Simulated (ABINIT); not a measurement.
# NaTiO₂: band-structure run (part 3 of 3)

Continued. System: NaTiO₂ (R-3m, 4 atoms in the cell). Method: Kohn-Sham DFT of a periodic cell, PBEsol, JTH PAW PBE v2.0, no spin polarisation (ABINIT 10.8.3); cutoff 1088.46 eV, 10×10×10 k-mesh, fermi-dirac of 0.05 eV. The structure derives from a Materials Project entry.

Geometry of the input (Å; fractional positions):
```
1.5066  0.8698  5.3990
-1.5066  0.8698  5.3990
0.0000  -1.7397  5.3990
Ti 0.5000  0.5000  0.5000
Na 0.0000  0.0000  0.0000
O  0.2362  0.2362  0.2362
O  0.7638  0.7638  0.7638
```

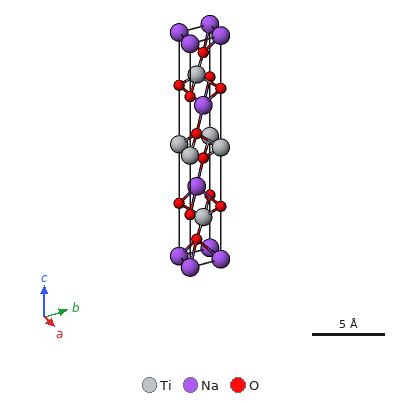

Figure 1. The structure as given in the input (ball-and-stick view of the cell 3 times as large as that of the calculation, set on its symmetry axes, seen slightly off an axis).

The program's output, continued
```
 -51.24699  -45.45123  -28.01131  -27.63126  -27.55064  -17.76674  -17.55558  -17.54079
 -12.79030  -12.37644   -0.67954    0.39120    0.93214    1.15300    1.83571    2.08615
   6.42163    8.19406    8.23404    9.92727   10.05807   13.90115   13.92146   14.52380
  18.56445   19.23380   19.26135
 kpt#  11, nband= 27, wtk=  1.00000, kpt=  0.5000  0.0736 -0.0736 (reduced coord)
 -51.24480  -45.45042  -27.98431  -27.68050  -27.54672  -17.75059  -17.58162  -17.53727
 -12.73095  -12.40725   -0.48985    0.24020    0.97911    1.26790    1.70499    1.80997
   6.71971    8.09527    8.11063    9.93080    9.97255   13.97544   14.07611   15.06121
  18.58610   18.69380   19.27193
 kpt#  12, nband= 27, wtk=  1.00000, kpt=  0.5000  0.1104 -0.1104 (reduced coord)
 -51.24210  -45.44942  -27.94212  -27.74961  -27.54186  -17.72580  -17.61845  -17.53285
 -12.64976  -12.45347   -0.20522    0.10700    0.89763    1.39105    1.39206    1.72466
   7.07980    7.89819    7.99960    9.85503   10.00778   14.11930   14.13843   15.83929
  18.04816   18.28542   19.56747
 kpt#  13, nband= 27, wtk=  1.00000, kpt=  0.5000  0.1472 -0.1472 (reduced coord)
 -51.24010  -45.44868  -27.88861  -27.82271  -27.53825  -17.69507  -17.65786  -17.52942
 -12.56982  -12.50779    0.02962    0.11369    0.55533    1.39553    1.42404    1.67562
   7.36621    7.74483    7.86183    9.87535   10.00633   14.04066   14.34824   16.50770
  17.73632   17.79081   19.75907
 kpt#  14, nband= 27, wtk=  1.00000, kpt=  0.5000  0.1840 -0.1840 (reduced coord)
 -51.24007  -45.44867  -27.88335  -27.82838  -27.53824  -17.69108  -17.66136  -17.52906
 -12.56129  -12.51678    0.00102    0.10571    0.56869    1.27416    1.45709    1.82045
   7.31329    7.69054    7.90252    9.94328    9.96582   13.74221   14.66818   16.72187
  17.02369   18.31148   19.57081

== END DATASET(S) ==============================================================
================================================================================

 -outvars: echo values of variables after computation  --------
            acell      1.8897261259E+00  1.8897261259E+00  1.8897261259E+00 Bohr
           etotal1    -1.3899221692E+02
            fcart1    -0.0000000000E+00 -0.0000000000E+00 -0.0000000000E+00
                      -0.0000000000E+00 -0.0000000000E+00 -0.0000000000E+00
                       3.1009561380E-19  2.5418859397E-19 -8.9754106175E-04
                      -3.1009561380E-19 -2.5418859397E-19  8.9754106175E-04
            rprim      1.5065914500E+00  8.6983097920E-01  5.3990454898E+00
                      -1.5065914500E+00  8.6983097920E-01  5.3990454898E+00
                       0.0000000000E+00 -1.7396619584E+00  5.3990454898E+00
           strten1     1.8588871502E-04  1.8588871582E-04 -6.1846849070E-05
                       0.0000000000E+00  0.0000000000E+00  0.0000000000E+00
           xangst      3.3868318826E-17 -2.0930306587E-17  8.0985682347E+00
                       0.0000000000E+00  0.0000000000E+00  0.0000000000E+00
                       6.7407360879E-18 -1.1057543374E-17  3.8257051624E+00
                      -2.5763861356E-16  6.5767568264E-17  1.2371431307E+01
             xred      5.0000000000E-01  5.0000000000E-01  5.0000000000E-01
                       0.0000000000E+00  0.0000000000E+00  0.0000000000E+00
                       2.3619639000E-01  2.3619639000E-01  2.3619639000E-01
                       7.6380361000E-01  7.6380361000E-01  7.6380361000E-01
 Calculation completed.
```

Key numbers

```csv
quantity,value
outcome,converged
space group (tolerance 0.01 Å),R-3m (166)
electrons treated,33
free energy,−3782.1709 eV
Fermi energy of the self-consistent step,6.792 eV
gap on the k-point mesh,none (metallic)
pressure,−3.04 GPa
largest force (length of the vector),0.046 eV/Å
hardware,"1 thread of AMD EPYC (Zen 5), 32 GiB of memory available, shared host"
```

Notes

The cell holds an odd number of electrons but the run has no spin polarisation.
